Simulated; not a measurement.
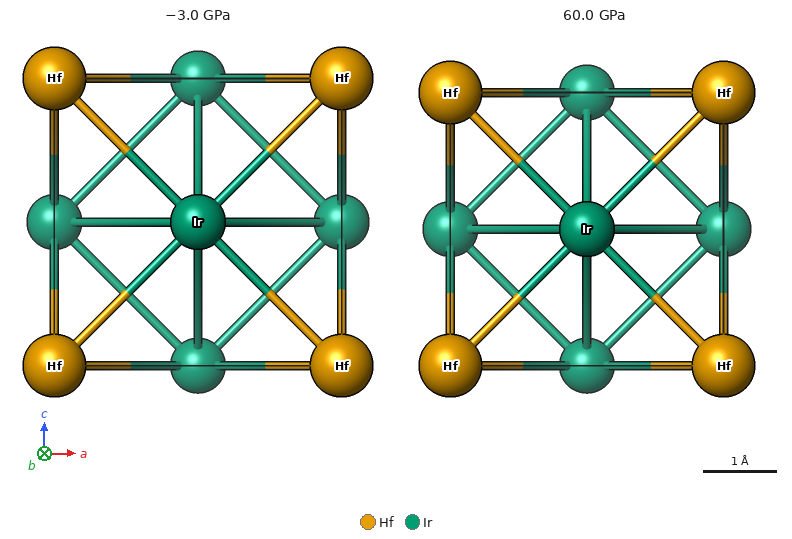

Solid HfIr3 (set up in Pm-3m), relaxed (cell and atoms) at several target pressures. The picture shows the first and the last member. The picture is a ball-and-stick view of the cell of the calculation, seen along the b axis.

Computed with an electronic-structure code: DFT PBEsol, scalar-relativistic, plane waves, PAW. Set-up: plane-wave cutoff 420 eV; k-point mesh 12 × 12 × 12; occupations gaussian; smearing width 0.1 eV; no spin polarisation; cell and atoms relaxed; force threshold 0.008 eV/Å.

| pressure (GPa) | volume (Å³/atom) | a (Å) |
| --- | --- | --- |
| −3.0 | 15.252 | 3.937 |
| 0.0 | 15.101 | 3.924 |
| 3.0 | 14.958 | 3.911 |
| 8.0 | ? | ? |
| 15.0 | 14.449 | 3.866 |
| 30.0 | 13.927 | 3.819 |
| 60.0 | 13.117 | 3.744 |

Q: Fill in the missing row.

A: Murnaghan's form V = V₀(1 + B′P/B₀)^(−1/B′), with V₀ = 15.101 Å³ from the row at zero pressure, fits the other rows with B₀ = 309 GPa and B′ = 4.35 (largest miss 0.001 Å³). At 8.0 GPa it gives 15.101 × (1 + 4.35 × 8.0/309)^(−1/4.35) = 14.735 Å³ per atom. The calculation gives 14.734 Å³/atom (a = 3.892 Å). The estimate is 0.001 Å³/atom too high. From the first member to the last: Hf–Ir 2.784 → 2.647 Å, Ir–Ir 2.784 → 2.647 Å.

The whole series:

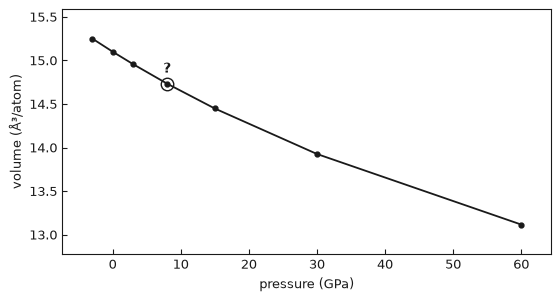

Whether another phase lies lower wasn't checked.

Timing: 7 of the runs behind this (inputs of 4 atoms) needed 41 to 60 s of wall time each (median 43 s), on one thread of Arm Neoverse V2. Of these: PBEsol cell relaxation, 50 s. Launch command: `dft run input.yaml --threads 1 --pin off --max-ram 2560MiB --backend cpu --events-out ev --progress --plain --runs-dir out`. The hosts were shared, so the times are rough. The program was a development build.
